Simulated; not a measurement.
# BeB2 (P6/mmm): a series of runs

Runs on BeB2. Level: r2SCAN. Tasks: relaxation of cell and atoms.

Program: an electronic-structure code. These are calculated values, not measurements. Logs are shortened: lines on timing, memory, paths and dates and some standing lists are left out, and cuts for length are marked.

## Step 1: Starting point

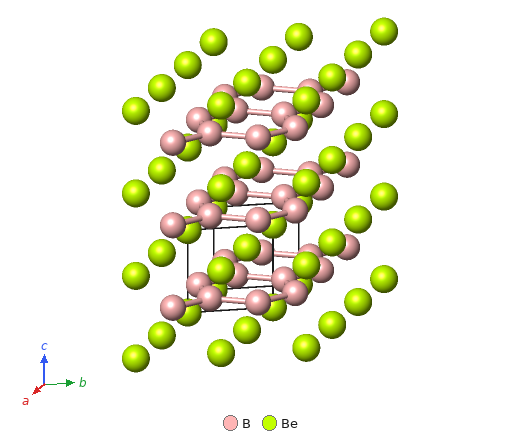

The structure, seen slightly off an axis (boron pink, beryllium green).

The cell comes from a database or a generator and needn't be the stable form of this composition.

## Step 2: Relaxation of cell and atoms, r2SCAN

input.yaml

```yaml
crystal:
  lattice:
    - [2.9296904481, 0.0, 0.0]
    - [-1.464845224, 2.5371863533, 0.0]
    - [0.0, 0.0, 2.877335]
  atoms:
    - { symbol: B, position: [0.6666666667, 0.3333333333, 0.5] }
    - { symbol: B, position: [0.3333333333, 0.6666666667, 0.5] }
    - { symbol: Be, position: [0.0, 0.0, 0.0] }
hamiltonian:
  xc: r2scan
  pseudopotentials: { kind: paw }
kpoints:
  mp_grid: { grid: [10, 10, 9] }
scf:
  occupations: { method: fermi_dirac, width: 0.05 }
output:
  forces: true
  stress: true
  eigenvalues: true
relax:
  f_tol: 0.01
  max_steps: 40
  cell: { stress_tol: 0.05 }
```

Potentials or basis: built-in PAW.

Launch:

```sh
> dft run input.yaml --threads 2 --pin off --max-ram 5632MiB --backend cpu --events-out ev --progress --plain --runs-dir out
```

What it wrote:

```text
Warning: RAYON_NUM_THREADS=2 ignored (pool sized by the plan → 2); use --threads N
Engine: dft, aarch64-unknown-linux-gnu
Pseudopotentials: kind: paw
Pseudopotential: B, paw, valence charge 3, recommended cutoff 500 eV (meta_gga), B.paw
Pseudopotential: Be, paw, valence charge 2, recommended cutoff 500 eV (meta_gga), Be.paw
Functional definition: r2SCAN
  parameter k0 = 0.174
  parameter k1 = 0.065
  parameter a1 = 4.9479
  exchange = r2scan_x(k0 = k0, k1 = k1, a1 = a1)
  correlation = r2scan_c
Crystal: 3 atoms, lattice volume = 21.388 Å³
Basis set: ecut = 500 eV, 539 PW (Γ), exchange–correlation on 96×96×96 points (64 copies of the dense FFT grid, shifted against one another)
Bands: 8, of which v1, the nominal top of the filled ones, is band 4 counted from 1 (3 counted from 0)
Symmetry: 24 space group operations
Space group: P6/mmm (ITA 191), of the structure as read, at distance tolerance 2.8e-5 Å
k-points: 70 of 900
Non-local potential: B, projectors of the file, l = 0: 2, l = 1: 2, l = 2: 1
Non-local potential: Be, projectors of the file, l = 0: 2, l = 1: 2, l = 2: 1
PAW form: soft (Blöchl's): semilocal exchange-correlation on the pseudo side does not see the compensation charge
PAW frozen core: B, regenerated for the run's functional (the file was generated under x = pbe(κ = 0.804, μ = 0.2195149727645171), c = pbe(β = 0.06672455060314922))
PAW frozen core: Be, regenerated for the run's functional (the file was generated under x = pbe(κ = 0.804, μ = 0.2195149727645171), c = pbe(β = 0.06672455060314922))
PAW one-centre angular grid: B, 302 points (default); XC on 160 Gauss nodes
PAW one-centre angular grid: Be, 302 points (default); XC on 255 of its mesh's 2635 points in the sphere
Initial density: superposition of atomic densities (neutral atoms: chi_scale 0, normalization atom), corrected by the library's trained network
Initial wavefunctions: pseudopotential atomic-orbital guess
Functional: x = r2scan, c = r2scan; τ floored in thin density (d = 2e-4 eV/Å³)
SCF iter   1: F=—  HF=-405.929957 eV  |F-HF|=—  |Δ(HF+E_count)|=         —  Δρ=6.04e-3  dr2=7.13e-3  dr2_τ=3.00e-1  ethr=1.77e-3  ⟨swp⟩=5.7  Hψ=4358  notcnv=0
preconditioner: auto → none  [metal: Δε(μ)=0.099 eV  Ē_g=13.301 eV  σ=0.050 eV  W_gap=0.44  n_scr=2 (ndim 8)  ℏωp=22.7 eV  f_vac=0.000  D(μ)=0.56/eV (n_scr^D=0)  sad-step TF]
SCF iter   2: F=—  HF=-406.013802 eV  |F-HF|=—  |Δ(HF+E_count)|=   8.38e-2  Δρ=4.68e-3  dr2=3.92e-3  dr2_τ=3.45e-5  ethr=8.91e-5  ⟨swp⟩=2.0  Hψ=1673  notcnv=0  defer=7
SCF iter   3: F=—  HF=-406.013251 eV  |F-HF|=—  |Δ(HF+E_count)|=   5.52e-4  Δρ=7.40e-4  dr2=1.27e-4  dr2_τ=2.29e-5  ethr=4.90e-5  ⟨swp⟩=3.0  Hψ=1045  notcnv=0  defer=7
SCF iter   4: F=—  HF=-406.013322 eV  |F-HF|=—  |Δ(HF+E_count)|=   7.19e-5  Δρ=6.65e-4  dr2=4.96e-5  dr2_τ=1.79e-6  ethr=1.58e-6  ⟨swp⟩=2.2  Hψ=795  notcnv=0  defer=7
SCF iter   5: F=—  HF=-406.013382 eV  |F-HF|=—  |Δ(HF+E_count)|=   5.91e-5  Δρ=5.29e-5  dr2=5.24e-7  dr2_τ=3.08e-8  ethr=6.20e-7  ⟨swp⟩=2.1  Hψ=809  notcnv=0  defer=7
SCF iter   6: F=-406.013382 eV  HF=-406.013382 eV  |F-HF|=5.20e-9  |Δ(HF+E_count)|=   3.29e-7  Δρ=4.65e-6  dr2=3.01e-9  dr2_τ=1.47e-10  ethr=1.25e-9  ⟨swp⟩=5.6  Hψ=2853  notcnv=0
SCF 1 converged in 6 iterations: F = -406.013382 eV  dr2 = 3.01e-9
[... 34 lines left out ...]
preconditioner: auto → none  [metal: Δε(μ)=0.082 eV  Ē_g=13.314 eV  σ=0.050 eV  W_gap=0.38  n_scr=2 (ndim 8)  ℏωp=22.7 eV  f_vac=0.000  D(μ)=0.60/eV (n_scr^D=2)]
SCF iter   2: F=—  HF=-406.013911 eV  |F-HF|=—  |Δ(HF+E_count)|=   2.68e-8  Δρ=8.07e-6  dr2=6.33e-9  dr2_τ=2.12e-10  ethr=2.54e-10  ⟨swp⟩=2.2  Hψ=769  notcnv=0
SCF iter   3: F=—  HF=-406.013911 eV  |F-HF|=—  |Δ(HF+E_count)|=   1.31e-8  Δρ=4.99e-7  dr2=4.24e-11  dr2_τ=5.44e-12  ethr=7.91e-11  ⟨swp⟩=2.0  Hψ=830  notcnv=0
SCF iter   4: F=-406.013911 eV  HF=-406.013911 eV  |F-HF|=6.37e-12  |Δ(HF+E_count)|=  2.77e-11  Δρ=1.38e-7  dr2=2.36e-12  dr2_τ=1.36e-13  ethr=1.00e-12  ⟨swp⟩=5.3  Hψ=2016  notcnv=0
SCF 5 converged in 4 iterations: F = -406.013911 eV  dr2 = 2.36e-12
relax step   5: F+E_penalty+E_count = -406.01391091 eV  Δ(F+E_penalty+E_count) = +1.049e-6 eV  max|allowed force component| = 9.252e-18 eV/Å  Δτ_max = 0.0000 Å  P = -0.009 GPa  Ω = 21.363 Å³  stress off target by 1.08e-2 GPa  SCF on the basis re-selected at this cell (its energy is not comparable with the rows above)  (4 SCF iters)
basis re-selected at this cell: Δ(F+E_penalty+E_count) = +1.049e-6 eV, ΔP = -0.001 GPa vs the last step (what re-selecting the basis moved, of the pressure what is left beyond the Pulay correction that the steps carried, after the strain that the cell walked since its last selection, with what the two solves' SCF thresholds leave and, on support functions, any second-order correction that the steps lacked; it is no measure of the basis error at this ecutwfc). This SCF's stress stands 1.08e-2 GPa from its target on what of the cell is left free (relax.cell.stress_tol is 5.00e-2 GPa) and its largest allowed force component is 9.25e-18 eV/Å (relax.f_tol is 1.00e-2 eV/Å): within both
SCF converged after 4 iterations
Free energy (F): -406.013911 eV
Harris-Foulkes:  -406.013911 eV  (|F-HF|=6.37e-12)
Internal energy: -406.009158 eV  (E = F + TS)
E sigma→0 (E₀):  -406.011534 eV
Entropy (-TS):   -0.004753 eV (-1.584 meV/atom)
Fermi energy:    9.692888 eV
--- Per-component energies (eV) ---
  E_band       = 26.266237
  E_kinetic    = 119.588454
  E_local      = -39.107130  (includes V_loc(G=0)·N_el)
  E_nonlocal   = 26.443878
  E_hartree    = 13.468593
  E_xc         = -82.197120
  E_vxc        = -106.001586  (∫ρ·V_xc dr)
  E_paw        = -220.882693  (= ΣΔE_a)
  E_vpaw       = -6.733218  (= ΣTr[D̂ρ^β])
  E_aug_tail   = -0.000003  (compensation charges beyond the density's cutoff)
  E_vtau       = 5.138664  (kinetic-family band-sum trace: ∫τ·v_τ [+ j·A + Jᵃ·Aᵃ] dr)
  E_ewald      = -223.274225
  E_core_change = -0.048911  (= ΣΔE_core)
  E_smearing   = -0.004753  (= −TS)
  E_closure    = 0.000000  (closes the sum)
  Σ components = -406.013911   (vs F -406.013911, Δ=0.00e0)
--- Forces (eV/Å), atoms counted from 1 ---
  atom   1  B     -0.00000000     0.00000000    -0.00000000
  atom   2  B      0.00000000     0.00000000     0.00000000
  atom   3  Be     0.00000000     0.00000000     0.00000000
  max |Σ_I F_I| component: 4.63e-18 eV/Å
--- Stress (GPa, compression-positive) ---
       -0.008242      -0.000000       0.000000
       -0.000000      -0.008242       0.000000
        0.000000       0.000000      -0.010763
  P = ⅓ Tr σ = -0.0091 GPa (-0.091 kbar)
--- Band table (eV; the first three rows and the last of 70) ---
  k-point 0: bands = ["-5.8667", "7.2042", "9.5044", "9.5044", "13.6449", "13.6449", "15.2659", "19.6729"]
  k-point 1: bands = ["-5.6951", "6.0408", "9.5974", "9.5974", "13.8616", "13.8616", "16.8170", "19.5766"]
  k-point 2: bands = ["-5.1922", "3.8469", "9.8448", "9.8448", "14.5074", "14.5074", "19.3500", "20.0420"]
  k-point 69: bands = ["1.3264", "3.0223", "3.1178", "5.1390", "6.8161", "12.0294", "20.0689", "23.5255"]
--- Relaxed structure (4 steps of the walk, 4 accepted, 1 SCFs on fresh bases) ---
  F+E_penalty+E_count = -406.01391091 eV   max|allowed force component| = 9.252e-18 eV/Å   (the final SCF, on the basis selected at the relaxed cell)
  cell:  # Å, volume = 21.3630 Å³
    - [2.9245254726160907, -2.881663662307021e-11, -3.27334881482249e-31]
    - [-1.4622627362830896, 2.5327133533146347, 2.8769680591649294e-20]
    - [0.0, 3.2626696418011494e-20, 2.884170925003713]
  atoms:
    - { symbol: B, position: [0.6666666666666666, 0.33333333333333326, 0.5] }
    - { symbol: B, position: [0.3333333333333333, 0.6666666666666665, 0.5] }
    - { symbol: Be, position: [2.7037859528161194e-35, -5.2713958060241446e-36, 0.0] }
```

Run time: 4.7 s. Hardware: 2 threads of Arm Neoverse V2, shared host; peak memory 0.35 GiB.

Results:

```yaml
Free_energy: -406.0139 eV
Relaxed_volume: 7.12 Å³/atom
Relaxed_cell: a = 2.925 Å, b = 2.925 Å, c = 2.884 Å, α = 90.00°, β = 90.00°, γ = 120.00°
Space_group_after_relaxing_to_0.05_Å: P6/mmm (No. 191)
Energy_gained_by_relaxing: 0.2 meV/atom
Ionic_steps: 5
Pressure_after_relaxing: 0.0 GPa
Band_gap_on_the_k_mesh: none (metal or under the smearing width)
```

Step by step:
```tsv
step	energy change (eV)	largest force (eV/Å)	volume (Å³)
1	0.0000	0.0000	21.39
2	-0.0004	0.0000	21.40
3	-0.0005	0.0000	21.39
4	-0.0005	0.0000	21.36
5	-0.0005	0.0000	21.36
```

Final structure:
```xyz
3
Lattice="2.9245 0.0000 0.0000 -1.4623 2.5327 0.0000 0.0000 0.0000 2.8842" Properties=species:S:1:pos:R:3 pbc="T T T"
B     1.4623    0.8442    1.4421
B     0.0000    1.6885    1.4421
Be    0.0000    0.0000    0.0000
```

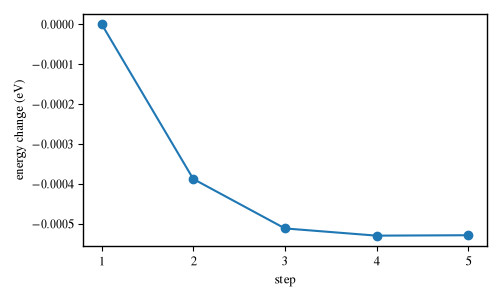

Energy along the run.

Caveat: the plane-wave basis is chosen anew once the cell has moved, so the energies of steps on either side of that aren't comparable; the PAW data sets come from PBE, with cores solved anew for the run's functional, which leaves a small shift of forces and pressure.

## Step 3: Relaxation of cell and atoms, r2SCAN, target pressure 2 GPa, at which the enthalpy is minimised

input.yaml: that of step 2 with these lines changed.

```diff
@@ -23,2 +23,2 @@
   max_steps: 40
-  cell: { stress_tol: 0.05 }
+  cell: { stress_tol: 0.05, p_target: 2.0 }
```

Potentials or basis: built-in PAW.

Launch:

```sh
> dft run input.yaml --threads 2 --pin off --max-ram 5632MiB --backend cpu --events-out ev --progress --plain --runs-dir out
```

Wall time 4.8 s (2 threads of Arm Neoverse V2, shared host); peak memory 0.35 GiB.

The run converged. Its results:

```yaml
Free_energy: -406.0125 eV
Relaxed_volume: 7.04 Å³/atom
Relaxed_cell: a = 2.916 Å, b = 2.916 Å, c = 2.869 Å, α = 90.00°, β = 90.00°, γ = 120.00°
Space_group_after_relaxing_to_0.05_Å: P6/mmm (No. 191)
Energy_change_on_relaxing_the_enthalpy_is_what_falls: +0.3 meV/atom
Ionic_steps: 4
Pressure_after_relaxing: 2.0 GPa
Band_gap_on_the_k_mesh: none (metal or under the smearing width)
```

Step by step:
```
step  energy change (eV)  largest force (eV/Å)  volume (Å³)
   1              0.0000                0.0000        21.39
   2             -0.0002                0.0000        21.26
   3              0.0009                0.0000        21.13
   4              0.0009                0.0000        21.13
```

Final structure:
```
B Be
1.0
     2.91646    0.00000    0.00000
    -1.45823    2.52573    0.00000
     0.00000    0.00000    2.86899
B Be
2 1
Direct
  0.66667 0.33333 0.50000
  0.33333 0.66667 0.50000
  0.00000 0.00000 0.00000
```

Levels at points of the mesh, in eV from the Fermi level:
| k point | band 1 | band 2 | band 3 | band 4 | band 5 | band 6 | band 7 | band 8 |
| --- | --- | --- | --- | --- | --- | --- | --- | --- |
| (0.00, 0.00, 0.00) | -15.64 | -2.46 | -0.19 | -0.19 | 3.95 | 3.95 | 5.69 | 10.07 |
| (0.00, -0.50, 0.00) | -11.30 | -10.42 | -4.14 | 2.52 | 4.18 | 4.24 | 7.91 | 10.17 |

Caveat: the plane-wave basis is chosen anew once the cell has moved, so the energies of steps on either side of that aren't comparable; the PAW data sets come from PBE, with cores solved anew for the run's functional, which leaves a small shift of forces and pressure.

## Step 4: Relaxation of cell and atoms, r2SCAN, target pressure 5 GPa, at which the enthalpy is minimised

input.yaml: that of step 3 with these lines changed.

```diff
@@ -23,2 +23,2 @@
   max_steps: 40
-  cell: { stress_tol: 0.05, p_target: 2.0 }
+  cell: { stress_tol: 0.05, p_target: 5.0 }
```

Potentials or basis: built-in PAW.

Launch:

```sh
> dft run input.yaml --threads 2 --pin off --max-ram 5632MiB --backend cpu --events-out ev --progress --plain --runs-dir out
```

What it wrote:

```text
Warning: RAYON_NUM_THREADS=2 ignored (pool sized by the plan → 2); use --threads N
[... 10 set-up lines as earlier in the session ...]
Crystal: 3 atoms, lattice volume = 21.388 Å³
Basis set: ecut = 500 eV, 539 PW (Γ), exchange–correlation on 96×96×96 points (64 copies of the dense FFT grid, shifted against one another)
Bands: 8, of which v1, the nominal top of the filled ones, is band 4 counted from 1 (3 counted from 0)
[... 2 set-up lines as earlier in the session ...]
k-points: 70 of 900
[... 10 set-up lines as earlier in the session ...]
SCF iter   1: F=—  HF=-405.929957 eV  |F-HF|=—  |Δ(HF+E_count)|=         —  Δρ=6.04e-3  dr2=7.13e-3  dr2_τ=3.00e-1  ethr=1.77e-3  ⟨swp⟩=5.7  Hψ=4358  notcnv=0
preconditioner: auto → none  [metal: Δε(μ)=0.099 eV  Ē_g=13.301 eV  σ=0.050 eV  W_gap=0.44  n_scr=2 (ndim 8)  ℏωp=22.7 eV  f_vac=0.000  D(μ)=0.56/eV (n_scr^D=0)  sad-step TF]
SCF iter   2: F=—  HF=-406.013802 eV  |F-HF|=—  |Δ(HF+E_count)|=   8.38e-2  Δρ=4.68e-3  dr2=3.92e-3  dr2_τ=3.45e-5  ethr=8.91e-5  ⟨swp⟩=2.0  Hψ=1673  notcnv=0  defer=7
SCF iter   3: F=—  HF=-406.013251 eV  |F-HF|=—  |Δ(HF+E_count)|=   5.52e-4  Δρ=7.40e-4  dr2=1.27e-4  dr2_τ=2.29e-5  ethr=4.90e-5  ⟨swp⟩=3.0  Hψ=1045  notcnv=0  defer=7
SCF iter   4: F=—  HF=-406.013322 eV  |F-HF|=—  |Δ(HF+E_count)|=   7.19e-5  Δρ=6.65e-4  dr2=4.96e-5  dr2_τ=1.79e-6  ethr=1.58e-6  ⟨swp⟩=2.2  Hψ=795  notcnv=0  defer=7
SCF iter   5: F=—  HF=-406.013382 eV  |F-HF|=—  |Δ(HF+E_count)|=   5.91e-5  Δρ=5.29e-5  dr2=5.24e-7  dr2_τ=3.08e-8  ethr=6.20e-7  ⟨swp⟩=2.1  Hψ=809  notcnv=0  defer=7
SCF iter   6: F=-406.013382 eV  HF=-406.013382 eV  |F-HF|=5.20e-9  |Δ(HF+E_count)|=   3.29e-7  Δρ=4.65e-6  dr2=3.01e-9  dr2_τ=1.47e-10  ethr=1.25e-9  ⟨swp⟩=5.6  Hψ=2853  notcnv=0
SCF 1 converged in 6 iterations: F = -406.013382 eV  dr2 = 3.01e-9
[... 49 lines left out ...]
SCF converged after 4 iterations
Free energy (F): -406.005462 eV
Harris-Foulkes:  -406.005462 eV  (|F-HF|=1.48e-11)
Internal energy: -406.000954 eV  (E = F + TS)
E sigma→0 (E₀):  -406.003208 eV
Entropy (-TS):   -0.004508 eV (-1.503 meV/atom)
Fermi energy:    9.977018 eV
--- Per-component energies (eV) ---
  E_band       = 27.961479
  E_kinetic    = 121.085073
  E_local      = -37.674887  (includes V_loc(G=0)·N_el)
  E_nonlocal   = 26.616861
  E_hartree    = 13.131558
  E_xc         = -82.680879
  E_vxc        = -106.700042  (∫ρ·V_xc dr)
  E_paw        = -220.959107  (= ΣΔE_a)
  E_vpaw       = -6.802217  (= ΣTr[D̂ρ^β])
  E_aug_tail   = -0.000003  (compensation charges beyond the density's cutoff)
  E_vtau       = 5.173571  (kinetic-family band-sum trace: ∫τ·v_τ [+ j·A + Jᵃ·Aᵃ] dr)
  E_ewald      = -225.470658
  E_core_change = -0.048911  (= ΣΔE_core)
  E_smearing   = -0.004508  (= −TS)
  E_closure    = -0.000000  (closes the sum)
  Σ components = -406.005462   (vs F -406.005462, Δ=0.00e0)
--- Forces (eV/Å), atoms counted from 1 ---
  atom   1  B      0.00000000     0.00000000    -0.00000000
  atom   2  B     -0.00000000     0.00000000     0.00000000
  atom   3  Be    -0.00000000    -0.00000000     0.00000000
  max |Σ_I F_I| component: 9.25e-18 eV/Å
--- Stress (GPa, compression-positive) ---
        4.989883      -0.000000      -0.000000
       -0.000000       4.989883       0.000000
       -0.000000       0.000000       4.994913
  P = ⅓ Tr σ = 4.9916 GPa (49.916 kbar)
--- Band table (eV; the first three rows and the last of 70) ---
  k-point 0: bands = ["-5.7745", "7.5636", "9.7730", "9.7730", "13.9143", "13.9143", "15.8477", "20.1654"]
  k-point 1: bands = ["-5.5981", "6.3694", "9.8710", "9.8710", "14.1370", "14.1370", "17.4475", "20.0506"]
  k-point 2: bands = ["-5.0804", "4.1170", "10.1320", "10.1320", "14.8006", "14.8006", "19.7847", "20.7904"]
  k-point 69: bands = ["1.5340", "3.2295", "3.3860", "5.3368", "7.0272", "12.4350", "20.5297", "24.0694"]
--- Relaxed structure (5 steps of the walk, 5 accepted, 1 SCFs on fresh bases) ---
  F+E_penalty+E_count = -406.00546163 eV   max|allowed force component| = 5.397e-17 eV/Å   (the final SCF, on the basis selected at the relaxed cell)
  cell:  # Å, volume = 20.8094 Å³
    - [2.905124185698097, -2.8625467968443234e-11, 1.0096970190153521e-29]
    - [-1.4525620928242582, 2.515911345977446, -8.873341470423073e-19]
    - [1.1978266952712378e-33, -1.006294864646082e-18, 2.8470788574125505]
  atoms:
    - { symbol: B, position: [0.6666666666666667, 0.33333333333333337, 0.5] }
    - { symbol: B, position: [0.33333333333333337, 0.6666666666666666, 0.5] }
    - { symbol: Be, position: [-9.930496464166767e-36, -3.4264072742286476e-36, 1.448908652612274e-70] }
```

Wall time 5.5 s (2 threads of Arm Neoverse V2, shared host); peak memory 0.35 GiB.

What came out:

* Free energy: -406.0055 eV
* Relaxed volume: 6.94 Å³/atom
* Relaxed cell: a = 2.905 Å, b = 2.905 Å, c = 2.847 Å, α = 90.00°, β = 90.00°, γ = 120.00°
* Space group after relaxing (to 0.05 Å): P6/mmm (No. 191)
* Energy change on relaxing (the enthalpy is what falls): +2.6 meV/atom
* Ionic steps: 6
* Pressure after relaxing: 5.0 GPa
* Band gap on the k mesh: none (metal or under the smearing width)

Step by step:
| step | energy change (eV) | largest force (eV/Å) | volume (Å³) |
| --- | --- | --- | --- |
| 1 | 0.0000 | 0.0000 | 21.39 |
| 2 | 0.0024 | 0.0000 | 21.04 |
| 3 | 0.0080 | 0.0000 | 20.81 |
| 4 | 0.0084 | 0.0000 | 20.80 |
| 5 | 0.0079 | 0.0000 | 20.81 |
| 6 | 0.0079 | 0.0000 | 20.81 |

Final structure:
```
CELL_PARAMETERS angstrom
2.90512 0.00000 0.00000
-1.45256 2.51591 0.00000
0.00000 0.00000 2.84708
ATOMIC_POSITIONS crystal
B 0.66667 0.33333 0.50000
B 0.33333 0.66667 0.50000
Be 0.00000 0.00000 0.00000
```

Caveat: the plane-wave basis is chosen anew once the cell has moved, so the energies of steps on either side of that aren't comparable; the PAW data sets come from PBE, with cores solved anew for the run's functional, which leaves a small shift of forces and pressure.

## Step 5: Relaxation of cell and atoms, r2SCAN, target pressure 10 GPa, at which the enthalpy is minimised

input.yaml: that of step 4 with these lines changed.

```diff
@@ -23,2 +23,2 @@
   max_steps: 40
-  cell: { stress_tol: 0.05, p_target: 5.0 }
+  cell: { stress_tol: 0.05, p_target: 10.0 }
```

Launch:

```sh
> dft run input.yaml --threads 2 --pin off --max-ram 5632MiB --backend cpu --events-out ev --progress --plain --runs-dir out
```

Run time: 6.5 s. Hardware: 2 threads of Arm Neoverse V2, shared host; peak memory 0.35 GiB.

Results (log left out):

```yaml
Free_energy: -405.9820 eV
Relaxed_volume: 6.77 Å³/atom
Relaxed_cell: a = 2.888 Å, b = 2.888 Å, c = 2.812 Å, α = 90.00°, β = 90.00°, γ = 120.00°
Space_group_after_relaxing_to_0.05_Å: P6/mmm (No. 191)
Energy_change_on_relaxing_the_enthalpy_is_what_falls: +10.5 meV/atom
Ionic_steps: 7
Pressure_after_relaxing: 10.0 GPa
Band_gap_on_the_k_mesh: none (metal or under the smearing width)
```

Step by step:
```csv
step,energy change (eV),largest force (eV/Å),volume (Å³)
1,0.0000,0.0000,21.39
2,0.0135,0.0000,20.68
3,0.0349,0.0000,20.27
4,0.0326,0.0000,20.29
5,0.0315,0.0000,20.30
6,0.0314,0.0000,20.31
7,0.0314,0.0000,20.31
```

Final structure:
```
B Be
1.0
     2.88776    0.00000    0.00000
    -1.44388    2.50087    0.00000
     0.00000    0.00000    2.81164
B Be
2 1
Direct
  0.66667 0.33333 0.50000
  0.33333 0.66667 0.50000
  0.00000 0.00000 0.00000
```

Levels at points of the mesh, in eV from the Fermi level:
```
            k point  band 2  band 3  band 4  band 5  band 6  band 7
 (0.00, 0.00, 0.00)   -2.33   -0.23   -0.23    3.91    3.91    6.16
(0.00, -0.50, 0.00)  -10.66   -4.31    2.74    4.31    4.45    8.40
```

Caveat: the plane-wave basis is chosen anew once the cell has moved, so the energies of steps on either side of that aren't comparable; the PAW data sets come from PBE, with cores solved anew for the run's functional, which leaves a small shift of forces and pressure.

(Continued in part 2 of 2.)
